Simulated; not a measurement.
**Energy of BN along a shift of atoms along one path**

System: BN (Amm2, 4 atoms in the cell).
Method: DFT r2SCAN, scalar-relativistic, plane waves, PAW, no spin polarisation.

The 8 runs differ only in the geometry, by a shift of atoms along one path in a fixed cell. The shift s is measured from run 5: N3 moves along the Cartesian direction (−0.87, −0.50, 0.00). The structure derives from an entry of the Crystallography Open Database.

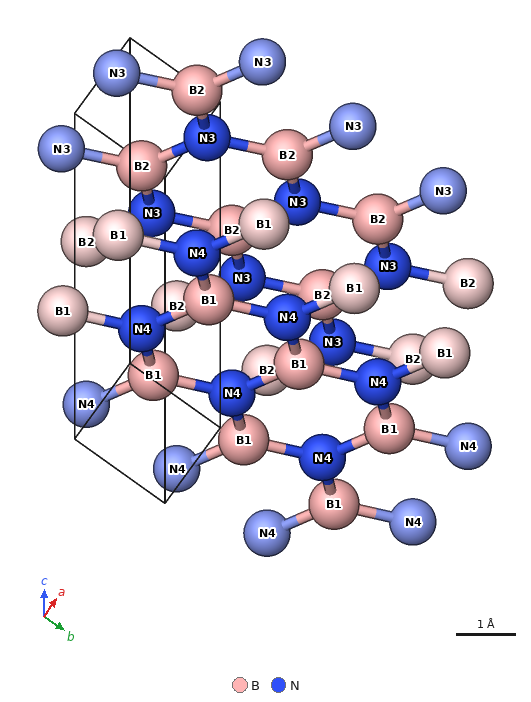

Figure 1. The structure of run 5 (ball-and-stick view of the cell of the calculation, repeated 2 × 3 × 1, seen at an oblique angle; neighbours outside the cell are drawn fainter; atoms are numbered from 1 in the order of the input). An atom can appear more than once, as a periodic image.

**Input of run 5**
```yaml
crystal:
  lattice:
    - [2.5039917043, 0.0, 0.0]
    - [-1.2519958522, 2.1685204268, 0.0]
    - [0.0, 0.0, 6.6612]
  atoms:
    - { symbol: B, position: [0.3333333333, 0.6666666667, 0.25] }
    - { symbol: B, position: [0.6666666667, 0.3333333333, 0.75] }
    - { symbol: "N", position: [0.317977241, 0.6589886205, 0.75] }
    - { symbol: "N", position: [0.6666666667, 0.3333333333, 0.25] }
basis:
  ecutwfc: 500
kpoints:
  mp_grid: { grid: [12, 12, 4] }
hamiltonian:
  xc: r2scan
scf:
  occupations: { method: gaussian, width: 0.05 }
output:
  forces: true
  stress: true
  eigenvalues: true
```

Command:
```bash
dft run input.yaml --threads 2 --pin off --max-ram 5120MiB --backend cpu --events-out ev --progress --plain --runs-dir out
```

Run 3 differs from it as follows:
```diff
-    - { symbol: "N", position: [0.317977241, 0.6589886205, 0.75] }
+    - { symbol: "N", position: [0.3486894257, 0.6743447129, 0.75] }
```

**Results, with one run withheld**

| run | shift s of N3 (Å) | free energy per atom, from the lowest run given (meV) | pressure (GPa) | gap on the mesh (eV) | force along the path (eV/Å) |
| --- | --- | --- | --- | --- | --- |
| 1 | −0.1333 | 45.31 | 1.09 | 4.76 | 3.531 |
| 2 | −0.1000 | 20.12 | 0.17 | 4.79 | 2.497 |
| 3 | −0.0666 | ? | ? | ? | ? |
| 4 | −0.0166 | 0.00 | −0.56 | 4.82 | −0.715 |
| 5 | 0.0000 | 4.50 | −0.39 | 4.79 | −1.462 |
| 6 | 0.0167 | 12.24 | −0.11 | 4.76 | −2.253 |
| 7 | 0.0500 | 37.97 | 0.84 | 4.69 | −3.956 |
| 8 | 0.0667 | 56.39 | 1.53 | 4.63 | −4.879 |

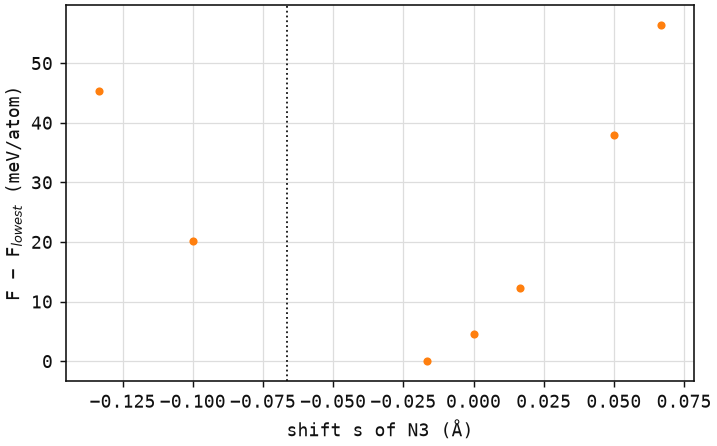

Figure 2. Free energy per atom of the runs given; the dotted line marks run 3.

Fit the runs given and predict run 3.

A cubic polynomial in the coordinate, fitted to the 7 runs given, misses them by at most 0.03 meV per atom. With x = s + 0.0166, it reads F = −0.029004 + 179.27 x + 5512.6 x² + 5553.2 x³ (meV per atom). At run 3 it gives 4.09 meV per atom, and the run itself gives 4.10. The slope of the fit gives a force −dF/ds of 1.321 eV/Å along the path (summed over the atoms that move), and the printed forces give 1.317 eV/Å. The fit has its minimum at s = −0.0333 Å. The gap on the mesh lies between 4.63 eV (run 8) and 4.82 eV (run 3); run 3 has 4.82 eV. These are gaps of this functional on this mesh, which can miss the band edges; they aren't the measured gap.

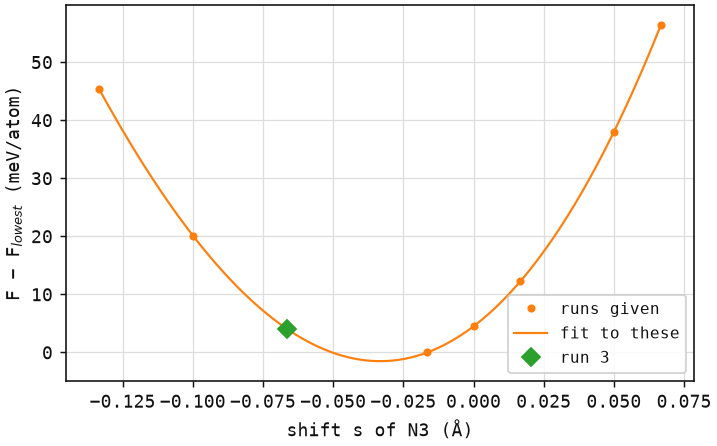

Figure 3. The fit and the withheld run.

**Output, shortened to warnings, some set-up lines, iterations and results (run 3)**
```
Basis set: ecut = 500 eV, 907 PW (Γ), exchange–correlation on 80×80×200 points (64 copies of the dense FFT grid, shifted against one another)
Symmetry: 4 space group operations
k-points: 129 of 576 (time reversal used)
Initial density: superposition of atomic densities (neutral atoms: chi_scale 0, normalization atom), corrected by the library's trained network
[...]
SCF iter   1: F=—  HF=-1088.094033 eV  |F-HF|=—  |Δ(HF+E_count)|=         —  Δρ=8.63e-3  dr2=1.97e-2  dr2_τ=6.88e-1  ethr=1.77e-3  ⟨swp⟩=6.6  Hψ=9752  notcnv=0
SCF iter   2: F=—  HF=-1088.223878 eV  |F-HF|=—  |Δ(HF+E_count)|=   1.30e-1  Δρ=5.12e-3  dr2=4.15e-3  dr2_τ=3.08e-4  ethr=1.23e-4  ⟨swp⟩=2.4  Hψ=4210  notcnv=0
SCF iter   3: F=—  HF=-1088.223616 eV  |F-HF|=—  |Δ(HF+E_count)|=   2.62e-4  Δρ=9.09e-4  dr2=2.17e-4  dr2_τ=1.06e-4  ethr=2.59e-5  ⟨swp⟩=2.6  Hψ=2745  notcnv=0
SCF iter   4: F=—  HF=-1088.223598 eV  |F-HF|=—  |Δ(HF+E_count)|=   1.83e-5  Δρ=2.84e-4  dr2=2.07e-5  dr2_τ=1.76e-6  ethr=1.36e-6  ⟨swp⟩=2.0  Hψ=2462  notcnv=0
SCF iter   5: F=—  HF=-1088.223592 eV  |F-HF|=—  |Δ(HF+E_count)|=   5.86e-6  Δρ=1.04e-4  dr2=2.35e-6  dr2_τ=2.33e-7  ethr=1.29e-7  ⟨swp⟩=2.0  Hψ=2510  notcnv=0
SCF iter   6: F=—  HF=-1088.223592 eV  |F-HF|=—  |Δ(HF+E_count)|=   6.44e-7  Δρ=4.19e-5  dr2=4.32e-7  dr2_τ=1.06e-8  ethr=1.47e-8  ⟨swp⟩=2.6  Hψ=2482  notcnv=0
SCF iter   7: F=-1088.223592 eV  HF=-1088.223592 eV  |F-HF|=3.85e-9  |Δ(HF+E_count)|=   3.15e-8  Δρ=1.29e-5  dr2=4.37e-8  dr2_τ=1.14e-9  ethr=6.25e-10  ⟨swp⟩=5.3  Hψ=6745  …
SCF 1 converged in 7 iterations: F = -1088.223592 eV  dr2 = 4.37e-8
SCF converged after 7 iterations
Free energy (F): -1088.223592 eV
Harris-Foulkes:  -1088.223592 eV  (|F-HF|=3.85e-9)
Internal energy: -1088.223592 eV  (E = F + TS)
E sigma→0 (E₀):  -1088.223592 eV
Fermi energy:    6.848801 eV
--- Per-component energies (eV) ---
  E_band       = -48.279126
  E_kinetic    = 367.113584
  E_local      = -695.273946  (includes V_loc(G=0)·N_el)
  E_nonlocal   = 114.095687
  E_hartree    = 225.371365
  E_xc         = -181.993765
  E_vxc        = -252.367370  (∫ρ·V_xc dr)
  E_paw        = -419.650275  (= ΣΔE_a)
  E_vpaw       = -47.020100  (= ΣTr[D̂ρ^β])
  E_aug_tail   = 0.000045  (compensation charges beyond the density's cutoff)
  E_vtau       = 14.432635  (kinetic-family band-sum trace: ∫τ·v_τ [+ j·A + Jᵃ·Aᵃ] dr)
  E_ewald      = -497.790275
  E_core_change = -0.096013  (= ΣΔE_core)
  E_smearing   = -0.000000  (= −TS)
  E_closure    = -0.000000  (closes the sum)
  Σ components = -1088.223592   (vs F -1088.223592, Δ=0.00e0)
--- Forces (eV/Å), atoms counted from 1 ---
  atom   1  B      0.00049166     0.00028386    -0.00000000
  atom   2  B      1.13821862     0.65715082    -0.00000000
  atom   3  N     -1.14048250    -0.65845788     0.00000000
  atom   4  N      0.00177301     0.00102365     0.00000000
  max |Σ_I F_I| component: 7.76e-7 eV/Å
--- Stress (GPa, compression-positive) ---
       -1.875199      -1.452544       0.000000
       -1.452544      -0.197945       0.000000
        0.000000       0.000000       0.842809
  P = ⅓ Tr σ = -0.4101 GPa (-4.101 kbar)
```

Run times: 8 timed runs behind this (r2SCAN single point; inputs of 4 atoms) took 4.7 to 6.2 s of wall time each (median 5.6 s), on 2 threads of virtual AMD Turin (Zen 5). The hosts were shared with other jobs. The program was a development build.
